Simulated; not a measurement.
System: HgSe, space group F-43m (No. 216).

Starting cell:
```xyz
2
Lattice="0.0000 3.0360 3.0360 3.0360 0.0000 3.0360 3.0360 3.0360 0.0000" Properties=species:S:1:pos:R:3 pbc="T T T"
Hg    0.0000    0.0000    0.0000
Se    4.5540    4.5540    4.5540
```

One of the inputs:
```
crystal:
  lattice:
    - [0.0, 3.036, 3.036]
    - [3.036, 0.0, 3.036]
    - [3.036, 3.036, 0.0]
  atoms:
    - { symbol: Hg, position: [0.0, 0.0, 0.0] }
    - { symbol: Se, position: [0.75, 0.75, 0.75] }
kpoints:
  mp_grid: { grid: [9, 9, 9] }
  band_path:
    path:
      - [0.0, 0.0, 0.0]
      - [-0.5, -0.5, 0.0]
      - [-0.375, -0.375, 0.25]
      - [-0.375, 0.0, 0.375]
      - [0.0, 0.0, 0.0]
      - [0.0, 0.0, 0.5]
      - [-0.5, -0.25, 0.25]
      - [-0.5, -0.5, 0.0]
    npoints: 8
scf:
  occupations: { method: fermi_dirac, width: 0.02 }
hamiltonian:
  xc: pbe
  pseudopotentials: { kind: all_electron, lapw: { basis_error: 0.00025 } }
output:
  forces: true
  stress: true
  eigenvalues: true
  populations: true
  dos: { projected: true, de: 0.2, e_range: [-14, 8] }
```

Run as:
```bash
dft run input.yaml --threads 1 --pin off --max-ram 2048MiB --backend cpu --events-out ev --progress --plain --runs-dir out
```

Computed with an electronic-structure code: periodic Kohn-Sham DFT of a crystal at fixed atoms, scaled to the stated factor times the given cell, energy less spherical unpolarised free atoms. Level: PBE, no spin-orbit coupling.

- method: all-electron LAPW
- relativity: scalar
- k mesh: 9×9×9
- occupations: Fermi–Dirac
- smearing width: 0.02 eV
- basis error target: 0.25 (meV/atom)
- nucleus: Gaussian

V(given) is 27.98 Å³/atom.

What does the calculation give for the energy less free atoms against V/V(given)? The V/V(given) takes the values 0.96, 0.98, 1.00, 1.02, 1.04.

The energy less free atoms falls from −1.9693 eV/atom at V/V(given) 0.96 to −2.0393 eV/atom at 1.04.

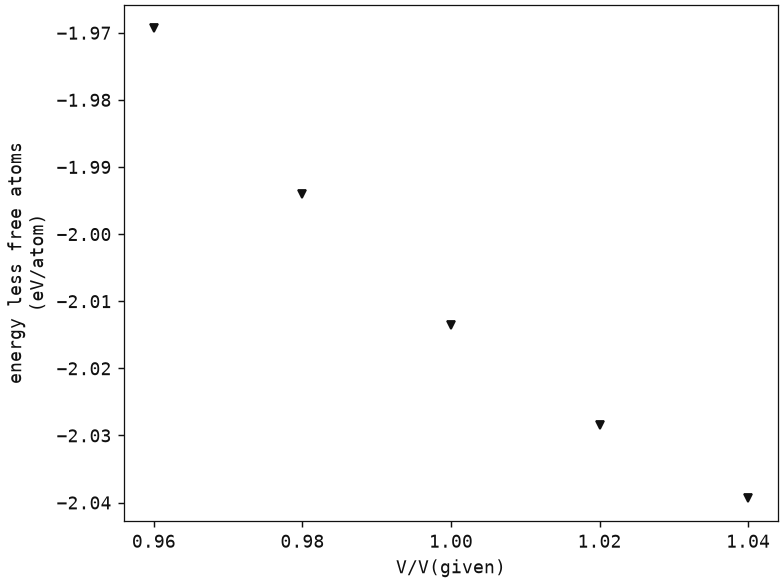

Caveats: no spin-orbit coupling on heavy atoms; the volumes run don't bracket the minimum of the energy, so any equilibrium value is extrapolated.

Timing: 5 timed runs behind this (inputs of 2 atoms) took 30 to 40 s of wall time each (median 33 s), on one thread (processor not recorded). The program was a development build.
